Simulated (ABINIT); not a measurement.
Geometry relaxation of Hf (part 2 of 2)

Continued. System: Hf (Im-3m, 1 atom in the cell). Method: Kohn-Sham DFT of a periodic cell, PBEsol, PseudoDojo NC SR PBEsol v0.4.1 standard, no spin polarisation (ABINIT 10.8.3); cutoff 789.13 eV, 8×8×8 k-mesh, fermi-dirac of 0.05 eV. The structure derives from an entry of the Crystallography Open Database.

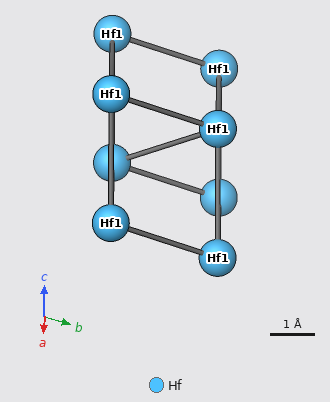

The geometry at step 2 of the log (ball-and-stick view of the cell of the calculation, seen at an oblique angle; atoms are numbered from 1 in the order of the input).

Log, continued
```
--- !ResultsGS
iteration_state: {dtset: 1, itime: 3, icycle: 1, }
comment   : Summary of ground state results
lattice_vectors:
- [ -3.2985074,   3.2985074,   3.2985074, ]
- [  3.2985074,  -3.2985074,   3.2985074, ]
- [  3.2985074,   3.2985074,  -3.2985074, ]
lattice_lengths: [   5.71318,    5.71318,    5.71318, ]
lattice_angles: [109.471, 109.471, 109.471, ] # degrees, (23, 13, 12)
lattice_volume:   1.4355304E+02
convergence: {deltae: -1.279E-13, res2:  5.140E-13, residm:  3.487E-10, diffor: null, }
etotal    :  -5.63756916E+01
entropy   :   0.00000000E+00
fermie    :   3.95564160E-01
cartesian_stress_tensor: # hartree/bohr^3
- [ -2.18264449E-05,   0.00000000E+00,   0.00000000E+00, ]
- [  0.00000000E+00,  -2.18264449E-05,   0.00000000E+00, ]
- [  0.00000000E+00,   0.00000000E+00,  -2.18264449E-05, ]
pressure_GPa:   6.4216E-01
xred      :
- [  0.0000E+00,   0.0000E+00,   0.0000E+00, Hf]
cartesian_forces: # hartree/bohr
- [ -0.00000000E+00,  -0.00000000E+00,  -0.00000000E+00, ]
force_length_stats: {min:   0.00000000E+00, max:   0.00000000E+00, mean:   0.00000000E+00, }
...

 Integrated electronic density in atomic spheres:
 ------------------------------------------------
 Atom  Sphere_radius  Integrated_density
    1        2.00000          8.47339509

---OUTPUT-----------------------------------------------------------------------

 Cartesian coordinates (xcart) [bohr]
  0.00000000000000E+00  0.00000000000000E+00  0.00000000000000E+00
 Reduced coordinates (xred)
  0.00000000000000E+00  0.00000000000000E+00  0.00000000000000E+00
 Cartesian forces (fcart) [Ha/bohr]; max,rms= 0.00000E+00 0.00000E+00 (free atoms)
 -0.00000000000000E+00 -0.00000000000000E+00 -0.00000000000000E+00
 Gradient of E wrt nuclear positions in reduced coordinates (gred)
  0.00000000000000E+00  0.00000000000000E+00 -0.00000000000000E+00
 Scale of Primitive Cell (acell) [bohr]
  5.71318247155398E+00  5.71318247155398E+00  5.71318247155398E+00
 Real space primitive translations (rprimd) [bohr]
 -3.29850743788114E+00  3.29850743788114E+00  3.29850743788114E+00
  3.29850743788114E+00 -3.29850743788114E+00  3.29850743788114E+00
  3.29850743788114E+00  3.29850743788114E+00 -3.29850743788114E+00
 Unitary Cell Volume (ucvol) [Bohr^3]=  1.43553040187578E+02
 Angles (23,13,12)= [degrees]
  1.09471220634491E+02  1.09471220634491E+02  1.09471220634491E+02
 Lengths [Bohr]
  5.71318247155398E+00  5.71318247155398E+00  5.71318247155398E+00
 Stress tensor in cartesian coordinates (strten) [Ha/bohr^3]
 -2.18264448505739E-05  0.00000000000000E+00  0.00000000000000E+00
  0.00000000000000E+00 -2.18264448505773E-05  0.00000000000000E+00
  0.00000000000000E+00  0.00000000000000E+00 -2.18264448505773E-05
 Total energy (etotal) [Ha]= -5.63756915646686E+01

 Difference of energy with previous step (new-old):
           Absolute (Ha)=-1.18463E-03
           Relative     =-2.10133E-05

--- Iteration: ( 4/50) Internal Cycle: (1/1)
--------------------------------------------------------------------------------

---SELF-CONSISTENT-FIELD CONVERGENCE--------------------------------------------

--- !BeginCycle
iteration_state: {dtset: 1, itime: 4, icycle: 1, }
solver: {iscf: 7, nstep: 80, nline: 4, wfoptalg: 0, }
tolerances: {tolvrs: 1.00E-12, }
...

     iter   Etot(hartree)      deltaE(h)  residm     vres2
 ETOT  1  -56.375628799649    -5.638E+01 1.229E-07 4.813E-01
 ETOT  2  -56.375699297917    -7.050E-05 1.109E-07 6.090E-03
 ETOT  3  -56.375700510744    -1.213E-06 9.719E-08 8.843E-05
 ETOT  4  -56.375700522744    -1.200E-08 3.011E-09 2.514E-07
 ETOT  5  -56.375700522780    -3.629E-11 9.755E-11 1.082E-09
 ETOT  6  -56.375700522779     7.603E-13 1.894E-11 2.516E-12
 ETOT  7  -56.375700522779    -1.918E-13 4.814E-12 4.440E-15

 At SCF step    7       vres2   =  4.44E-15 < tolvrs=  1.00E-12 =>converged.

 Cartesian components of stress tensor (hartree/bohr^3)
  sigma(1 1)=  1.10818414E-06  sigma(3 2)=  0.00000000E+00
  sigma(2 2)=  1.10818414E-06  sigma(3 1)=  0.00000000E+00
  sigma(3 3)=  1.10818414E-06  sigma(2 1)=  0.00000000E+00

--- !ResultsGS
iteration_state: {dtset: 1, itime: 4, icycle: 1, }
comment   : Summary of ground state results
lattice_vectors:
- [ -3.3051447,   3.3051447,   3.3051447, ]
- [  3.3051447,  -3.3051447,   3.3051447, ]
- [  3.3051447,   3.3051447,  -3.3051447, ]
lattice_lengths: [   5.72468,    5.72468,    5.72468, ]
lattice_angles: [109.471, 109.471, 109.471, ] # degrees, (23, 13, 12)
lattice_volume:   1.4442136E+02
convergence: {deltae: -1.918E-13, res2:  4.440E-15, residm:  4.814E-12, diffor: null, }
etotal    :  -5.63757005E+01
entropy   :   0.00000000E+00
fermie    :   3.92728974E-01
cartesian_stress_tensor: # hartree/bohr^3
- [  1.10818414E-06,   0.00000000E+00,   0.00000000E+00, ]
- [  0.00000000E+00,   1.10818414E-06,   0.00000000E+00, ]
- [  0.00000000E+00,   0.00000000E+00,   1.10818414E-06, ]
pressure_GPa:  -3.2604E-02
xred      :
- [  0.0000E+00,   0.0000E+00,   0.0000E+00, Hf]
cartesian_forces: # hartree/bohr
- [ -0.00000000E+00,  -0.00000000E+00,  -0.00000000E+00, ]
force_length_stats: {min:   0.00000000E+00, max:   0.00000000E+00, mean:   0.00000000E+00, }
...

 Integrated electronic density in atomic spheres:
 ------------------------------------------------
 Atom  Sphere_radius  Integrated_density
    1        2.00000          8.45617894

---OUTPUT-----------------------------------------------------------------------

 Cartesian coordinates (xcart) [bohr]
  0.00000000000000E+00  0.00000000000000E+00  0.00000000000000E+00
 Reduced coordinates (xred)
  0.00000000000000E+00  0.00000000000000E+00  0.00000000000000E+00
 Cartesian forces (fcart) [Ha/bohr]; max,rms= 0.00000E+00 0.00000E+00 (free atoms)
 -0.00000000000000E+00 -0.00000000000000E+00 -0.00000000000000E+00
 Gradient of E wrt nuclear positions in reduced coordinates (gred)
  0.00000000000000E+00  0.00000000000000E+00 -0.00000000000000E+00
 Scale of Primitive Cell (acell) [bohr]
  5.72467855963686E+00  5.72467855963686E+00  5.72467855963687E+00
 Real space primitive translations (rprimd) [bohr]
 -3.30514470743042E+00  3.30514470743042E+00  3.30514470743042E+00
  3.30514470743042E+00 -3.30514470743042E+00  3.30514470743042E+00
  3.30514470743042E+00  3.30514470743042E+00 -3.30514470743042E+00
 Unitary Cell Volume (ucvol) [Bohr^3]=  1.44421359045064E+02
 Angles (23,13,12)= [degrees]
  1.09471220634491E+02  1.09471220634491E+02  1.09471220634491E+02
 Lengths [Bohr]
  5.72467855963686E+00  5.72467855963686E+00  5.72467855963687E+00
 Stress tensor in cartesian coordinates (strten) [Ha/bohr^3]
  1.10818413759720E-06  0.00000000000000E+00  0.00000000000000E+00
  0.00000000000000E+00  1.10818413759373E-06  0.00000000000000E+00
  0.00000000000000E+00  0.00000000000000E+00  1.10818413759893E-06
 Total energy (etotal) [Ha]= -5.63757005227794E+01

 Difference of energy with previous step (new-old):
           Absolute (Ha)=-8.95811E-06
           Relative     =-1.58900E-07

--- Iteration: ( 5/50) Internal Cycle: (1/1)
--------------------------------------------------------------------------------

---SELF-CONSISTENT-FIELD CONVERGENCE--------------------------------------------

--- !BeginCycle
iteration_state: {dtset: 1, itime: 5, icycle: 1, }
solver: {iscf: 7, nstep: 80, nline: 4, wfoptalg: 0, }
tolerances: {tolvrs: 1.00E-12, }
...

     iter   Etot(hartree)      deltaE(h)  residm     vres2
 ETOT  1  -56.375700375811    -5.638E+01 3.516E-10 1.137E-03
 ETOT  2  -56.375700543220    -1.674E-07 2.577E-10 1.480E-05
 ETOT  3  -56.375700546153    -2.933E-09 2.343E-10 2.038E-07
 ETOT  4  -56.375700546181    -2.818E-11 7.001E-12 5.973E-10
 ETOT  5  -56.375700546181    -1.421E-13 1.921E-13 2.516E-12
 ETOT  6  -56.375700546181     6.395E-13 7.106E-14 5.841E-15

 At SCF step    6       vres2   =  5.84E-15 < tolvrs=  1.00E-12 =>converged.

 Cartesian components of stress tensor (hartree/bohr^3)
  sigma(1 1)=  4.48705594E-09  sigma(3 2)=  0.00000000E+00
  sigma(2 2)=  4.48705593E-09  sigma(3 1)=  0.00000000E+00
  sigma(3 3)=  4.48705593E-09  sigma(2 1)=  0.00000000E+00

--- !ResultsGS
iteration_state: {dtset: 1, itime: 5, icycle: 1, }
comment   : Summary of ground state results
lattice_vectors:
- [ -3.3048222,   3.3048222,   3.3048222, ]
- [  3.3048222,  -3.3048222,   3.3048222, ]
- [  3.3048222,   3.3048222,  -3.3048222, ]
lattice_lengths: [   5.72412,    5.72412,    5.72412, ]
lattice_angles: [109.471, 109.471, 109.471, ] # degrees, (23, 13, 12)
lattice_volume:   1.4437908E+02
convergence: {deltae:  6.395E-13, res2:  5.841E-15, residm:  7.106E-14, diffor: null, }
etotal    :  -5.63757005E+01
entropy   :   0.00000000E+00
fermie    :   3.92866052E-01
cartesian_stress_tensor: # hartree/bohr^3
- [  4.48705594E-09,   0.00000000E+00,   0.00000000E+00, ]
- [  0.00000000E+00,   4.48705593E-09,   0.00000000E+00, ]
- [  0.00000000E+00,   0.00000000E+00,   4.48705593E-09, ]
pressure_GPa:  -1.3201E-04
xred      :
- [  0.0000E+00,   0.0000E+00,   0.0000E+00, Hf]
cartesian_forces: # hartree/bohr
- [ -0.00000000E+00,  -0.00000000E+00,  -0.00000000E+00, ]
force_length_stats: {min:   0.00000000E+00, max:   0.00000000E+00, mean:   0.00000000E+00, }
...

 Integrated electronic density in atomic spheres:
 ------------------------------------------------
 Atom  Sphere_radius  Integrated_density
    1        2.00000          8.45575937

---OUTPUT-----------------------------------------------------------------------

 Cartesian coordinates (xcart) [bohr]
  0.00000000000000E+00  0.00000000000000E+00  0.00000000000000E+00
 Reduced coordinates (xred)
  0.00000000000000E+00  0.00000000000000E+00  0.00000000000000E+00
 Cartesian forces (fcart) [Ha/bohr]; max,rms= 0.00000E+00 0.00000E+00 (free atoms)
 -0.00000000000000E+00 -0.00000000000000E+00 -0.00000000000000E+00
 Gradient of E wrt nuclear positions in reduced coordinates (gred)
  0.00000000000000E+00  0.00000000000000E+00 -0.00000000000000E+00
 Scale of Primitive Cell (acell) [bohr]
  5.72411988055255E+00  5.72411988055255E+00  5.72411988055255E+00
 Real space primitive translations (rprimd) [bohr]
 -3.30482215391071E+00  3.30482215391071E+00  3.30482215391071E+00
  3.30482215391071E+00 -3.30482215391071E+00  3.30482215391071E+00
  3.30482215391071E+00  3.30482215391071E+00 -3.30482215391071E+00
 Unitary Cell Volume (ucvol) [Bohr^3]=  1.44379080347039E+02
 Angles (23,13,12)= [degrees]
  1.09471220634491E+02  1.09471220634491E+02  1.09471220634491E+02
 Lengths [Bohr]
  5.72411988055256E+00  5.72411988055255E+00  5.72411988055256E+00
 Stress tensor in cartesian coordinates (strten) [Ha/bohr^3]
  4.48705593687759E-09  0.00000000000000E+00  0.00000000000000E+00
  0.00000000000000E+00  4.48705593167342E-09  0.00000000000000E+00
  0.00000000000000E+00  0.00000000000000E+00  4.48705592993870E-09
 Total energy (etotal) [Ha]= -5.63757005461806E+01

 Difference of energy with previous step (new-old):
           Absolute (Ha)=-2.34012E-08
           Relative     =-4.15093E-10

 At Broyd/MD step   5, gradients are converged :
  max grad (force/stress) = 4.4871E-07 < tolmxf= 2.0000E-05 ha/bohr (free atoms)

================================================================================

 ----iterations are completed or convergence reached----

 Mean square residual over all n,k,spin=   66.104E-17; max=  71.056E-15
 reduced coordinates (array xred) for    1 atoms
       0.000000000000      0.000000000000      0.000000000000
 rms dE/dt=  0.0000E+00; max dE/dt=  0.0000E+00; dE/dt below (all hartree)
    1       0.000000000000      0.000000000000      0.000000000000

 cartesian coordinates (angstrom) at end:
    1      0.00000000000000     0.00000000000000     0.00000000000000

 cartesian forces (hartree/bohr) at end:
    1     -0.00000000000000    -0.00000000000000    -0.00000000000000
 frms,max,avg= 0.0000000E+00 0.0000000E+00   0.000E+00  0.000E+00  0.000E+00 h/b

 cartesian forces (eV/Angstrom) at end:
    1     -0.00000000000000    -0.00000000000000    -0.00000000000000
 frms,max,avg= 0.0000000E+00 0.0000000E+00   0.000E+00  0.000E+00  0.000E+00 e/A
 length scales=  5.724119880553  5.724119880553  5.724119880553 bohr
              =  3.029073791210  3.029073791210  3.029073791210 angstroms
 Fermi (or HOMO) energy (hartree) =   0.39287   Average Vxc (hartree)=  -0.44406
 Eigenvalues (hartree) for nkpt=  29  k points:
 kpt#   1, nband= 10, wtk=  0.00195, kpt=  0.0000  0.0000  0.0000 (reduced coord)
  -1.86249   -0.69388   -0.69388   -0.69388    0.12983    0.45043    0.45043    0.45043
   0.55810    0.55810
      occupation numbers for kpt#   1
   2.00000    2.00000    2.00000    2.00000    2.00000    0.00000    0.00000    0.00000
   0.00000    0.00000
 prteigrs : prtvol=0 or 1, do not print more k-points.

--- !EnergyTerms
iteration_state     : {dtset: 1, itime: 5, icycle: 1, }
comment             : Components of total free energy in Hartree
kinetic             :  1.45383865811343E+01
hartree             :  6.85322401474774E+00
xc                  : -1.41643193696214E+01
Ewald energy        : -3.96428001510807E+01
psp_core            :  1.82775572811520E+00
local_psp           : -2.84015647013619E+01
non_local_psp       :  2.61418089807882E+00
internal            : -5.63751369999880E+01
'-kT*entropy'       : -5.63546192633994E-04
total_energy        : -5.63757005461806E+01
total_energy_eV     : -1.53406096244988E+03
band_energy         : -6.67358931166901E+00
...

 Cartesian components of stress tensor (hartree/bohr^3)
  sigma(1 1)=  4.48705594E-09  sigma(3 2)=  0.00000000E+00
  sigma(2 2)=  4.48705593E-09  sigma(3 1)=  0.00000000E+00
  sigma(3 3)=  4.48705593E-09  sigma(2 1)=  0.00000000E+00

-Cartesian components of stress tensor (GPa)         [Pressure= -1.3201E-04 GPa]
- sigma(1 1)=  1.32013743E-04  sigma(3 2)=  0.00000000E+00
- sigma(2 2)=  1.32013743E-04  sigma(3 1)=  0.00000000E+00
- sigma(3 3)=  1.32013743E-04  sigma(2 1)=  0.00000000E+00

== END DATASET(S) ==============================================================
================================================================================

 -outvars: echo values of variables after computation  --------
            acell      5.7241198806E+00  5.7241198806E+00  5.7241198806E+00 Bohr
           etotal     -5.6375700546E+01
            fcart     -0.0000000000E+00 -0.0000000000E+00 -0.0000000000E+00
            rprim     -5.7735026919E-01  5.7735026919E-01  5.7735026919E-01
                       5.7735026919E-01 -5.7735026919E-01  5.7735026919E-01
                       5.7735026919E-01  5.7735026919E-01 -5.7735026919E-01
           strten      4.4870559369E-09  4.4870559317E-09  4.4870559299E-09
                       0.0000000000E+00  0.0000000000E+00  0.0000000000E+00
 Calculation completed.
```

Trajectory as extended XYZ (Å, eV, eV/Å), 5 frames, from step=0 to step=4
```
1
Lattice="-1.8050 1.8050 1.8050 1.8050 -1.8050 1.8050 1.8050 1.8050 -1.8050" Properties=species:S:1:pos:R:3:forces:R:3 step=0 energy=-1533.99677
Hf    0.0000    0.0000    0.0000    0.0000   0.0000   0.0000
1
Lattice="-1.7884 1.7884 1.7884 1.7884 -1.7884 1.7884 1.7884 1.7884 -1.7884" Properties=species:S:1:pos:R:3:forces:R:3 step=1 energy=-1534.02848
Hf    0.0000    0.0000    0.0000    0.0000   0.0000   0.0000
1
Lattice="-1.7455 1.7455 1.7455 1.7455 -1.7455 1.7455 1.7455 1.7455 -1.7455" Properties=species:S:1:pos:R:3:forces:R:3 step=2 energy=-1534.06072
Hf    0.0000    0.0000    0.0000    0.0000   0.0000   0.0000
1
Lattice="-1.7490 1.7490 1.7490 1.7490 -1.7490 1.7490 1.7490 1.7490 -1.7490" Properties=species:S:1:pos:R:3:forces:R:3 step=3 energy=-1534.06096
Hf    0.0000    0.0000    0.0000    0.0000   0.0000   0.0000
1
Lattice="-1.7488 1.7488 1.7488 1.7488 -1.7488 1.7488 1.7488 1.7488 -1.7488" Properties=species:S:1:pos:R:3:forces:R:3 step=4 energy=-1534.06096
Hf    0.0000    0.0000    0.0000    0.0000   0.0000   0.0000
```

This output came from the following input.

Input file
```
pp_dirpath "./"
pseudos "Hf.upf"

acell 3*1.0 Angstrom
rprim
    -1.8050000000     1.8050000000     1.8050000000
     1.8050000000    -1.8050000000     1.8050000000
     1.8050000000     1.8050000000    -1.8050000000
ntypat 1
znucl 72
natom 1
typat 1
chkprim 0
chksymtnons 0
tolsym 1.0e-6
xred
            0.0            0.0            0.0

ecut 29.0
ecutsm 0.5

kptopt 1
ngkpt 8 8 8
nshiftk 1
shiftk 0.0 0.0 0.0

ixc -116133

nband 10
occopt 3
tsmear 0.00183747

nstep 80
tolvrs 1.0e-12

iomode 3
prteig 0
prtebands 0
prtwf 0
prtden 0

ionmov 2
optcell 2
ntime 50
tolmxf 2.0e-5
dilatmx 1.08
```

Command:
```bash
abinit run.abi > log 2>&1
```

Results in brief

- outcome: converged
- space group (tolerance 0.01 Å): Im-3m (229)
- electrons treated: 12
- free energy: −1534.0610 eV
- Fermi energy: 10.690 eV
- gap on the k-point mesh: none (metallic)
- pressure: 0.00 GPa
- final volume: 21.39 Å³
- largest force (length of the vector) at the end: under 0.001 eV/Å
- final cell: a = 3.029 Å, b = 3.029 Å, c = 3.029 Å, α = 109.47°, β = 109.47°, γ = 109.47°
- hardware: 1 thread of Intel Xeon (Granite Rapids), 128 GiB of memory available, shared host

Notes

Spin–orbit coupling is left out, which matters for Hf.
